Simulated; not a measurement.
**A Fermi-surface study of PtPb (P6_3/mmc)**

The calculation's input:

```yaml
crystal:
  lattice:
    - [4.26, 0.0, 0.0]
    - [-2.13, 3.68926822, 0.0]
    - [0.0, 0.0, 5.47]
  atoms:
    - { symbol: Pt, position: [0.33333333, 0.66666667, 0.25] }
    - { symbol: Pt, position: [0.66666667, 0.33333333, 0.75] }
    - { symbol: Pb, position: [0.0, 0.0, 0.0] }
    - { symbol: Pb, position: [0.0, 0.0, 0.5] }
basis:
  ecutwfc: 420
kpoints:
  mp_grid: { grid: [12, 12, 8] }
hamiltonian:
  xc: lda
scf:
  occupations: { method: gaussian, width: 0.05 }
output:
  forces: true
  eigenvalues: true
  eigenstates:
    nscf_kmesh: { grid: [30, 30, 20] }
    top_band: c6
    de_dk: true
    localisation: true
  stress: true
checkpoint:
  write: ck
  compress: false
  write_wavefunctions: false
  write_every: 100000
```

Command:

```sh
dft run input.yaml --threads 1 --pin off --max-ram 3072MiB --backend cpu --events-out ev --progress --plain --runs-dir out
```

Level of theory: DFT LDA, scalar-relativistic, plane waves, PAW; levels and slopes on a dense k mesh at the converged density. No spin polarisation. Mesh 30×30×20, interpolated with the band slopes. Cell and positions as given, without relaxation (residual pressure 6 GPa).

### 1. The sheets

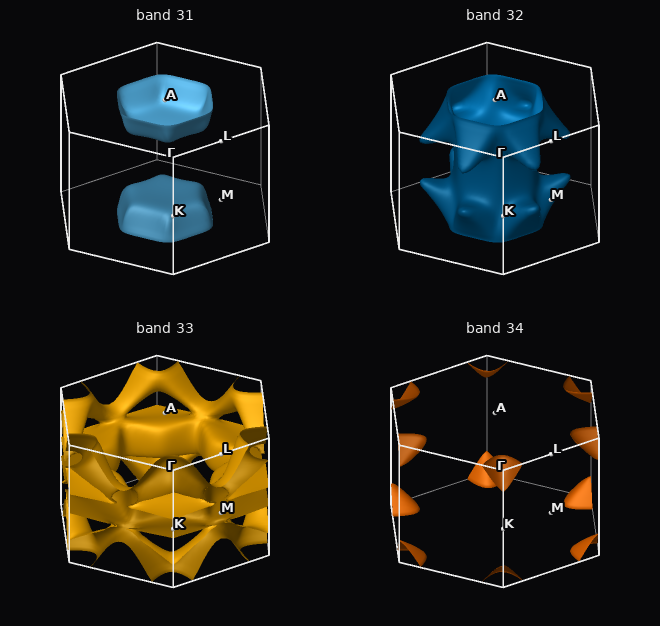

The figure shows the computed Fermi surface of this crystal. Each panel holds one band. The brighter face of a sheet looks towards empty states.

**Describe the Fermi surface sheet by sheet.**

Four bands cross the Fermi level; this is a three-dimensional metal.

Band 31: one hole pocket centred at A (7.3 % of the zone).
Band 32: one open hole tube parallel to Γ–A.
Band 33: an open network that joins neighbouring zones in all directions (the band is filled at K, H and M and empty at Γ, A and L).
Band 34: two electron pockets centred at H (each 1.0 % of the zone).
A pocket cut by a face of the zone is counted once with the part on the opposite face.

**What does the calculation give for N(E_F) and the Drude plasma frequency?**

The density of states at the Fermi level is 2.0 states/eV per primitive cell. The intraband plasma frequencies along the cartesian axes x, y and z of the cell as given are 6.2, 6.2 and 7.2 eV.

### 2. Weight on the atoms

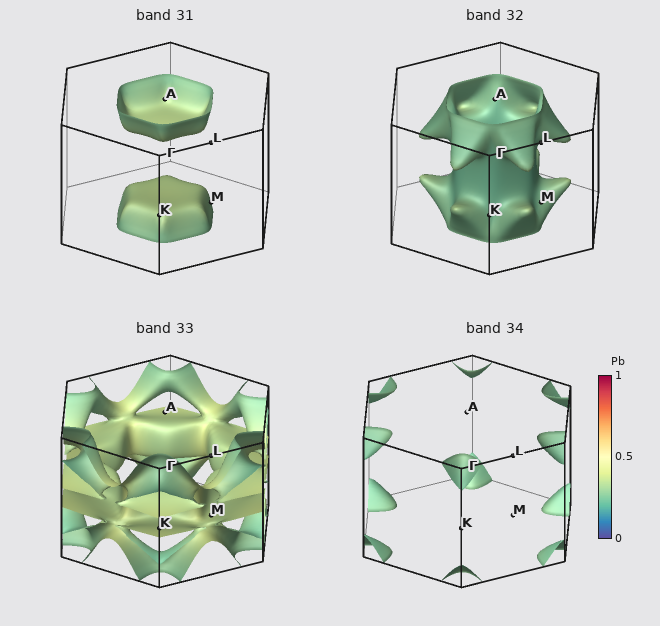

Fermi surface of this crystal, coloured by the weight of the states on Pb (Voronoi cells).

**On which elements do the states at the Fermi level lie?**

Band 31: Pt (68 %) and Pb (32 %). Band 32: Pt (73 %) and Pb (27 %). Band 33: Pt (67 %) and Pb (33 %). Band 34: Pt (73 %) and Pb (27 %).

### 3. Cuts and bands

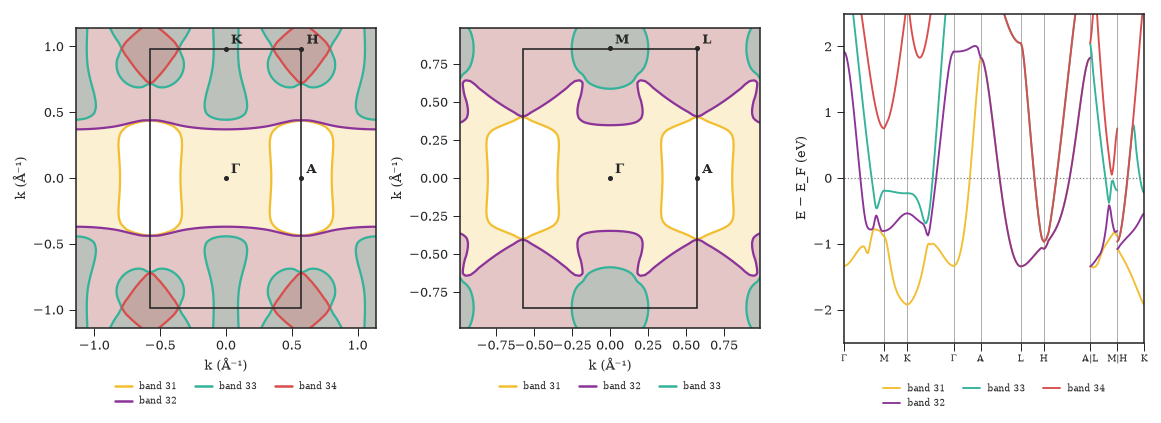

This crystal: cuts through the Fermi surface in the plane through Γ, A and K and the plane through Γ, A and M, filled states shaded, and the bands that cross the Fermi level.

**For each band, read its level at the labelled points (eV from the Fermi level).**

```csv
band,Γ,A,K,H,M,L
band 31,−1.33,+1.83,−1.92,−1.08,−0.89,−1.34
band 32,+1.92,+1.83,−0.54,−1.08,−0.80,−1.34
band 33,above,above,−0.23,−0.97,−0.19,+2.05
band 34,above,above,above,−0.97,+0.75,+2.05
```

Negative values are filled states; "above" and "below" lie outside the plotted window.

### 4. Speeds

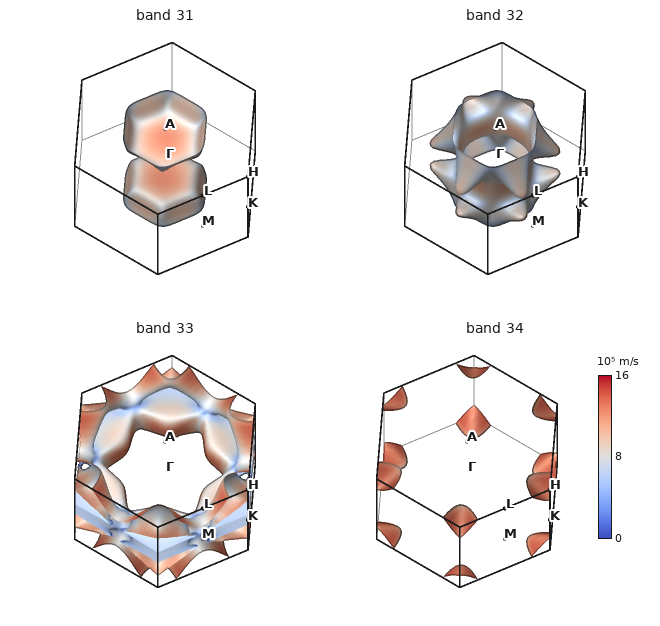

Fermi surface of this crystal, coloured by the Fermi speed.

**Give the range and mean of the Fermi speed for each band.**

Band 31: 7.3 to 12 × 10⁵ m/s over most of the sheet, 9.0 × 10⁵ m/s on average over states. Band 32: 6.3 to 10 × 10⁵ m/s over most of the sheet, 8.1 × 10⁵ m/s on average over states. Band 33: 5.4 to 13 × 10⁵ m/s over most of the sheet, 8.2 × 10⁵ m/s on average over states. Band 34: 9.8 to 14 × 10⁵ m/s over most of the sheet, 12 × 10⁵ m/s on average over states.

**Which of these bands adds most to the density of states at the Fermi level?**

Band 33, with 1.1 of 2.0 states/eV per cell.

Spin-orbit coupling is left out; with Pt and Pb it can split, shift or remove sheets. Necks and pockets thinner than about two mesh steps aren't resolved, so separate pockets may in truth be joined.

The run (self-consistency and the dense mesh) took 5 min on 1 thread of Arm Neoverse N1, on a shared host, peak memory 1.5 GiB.
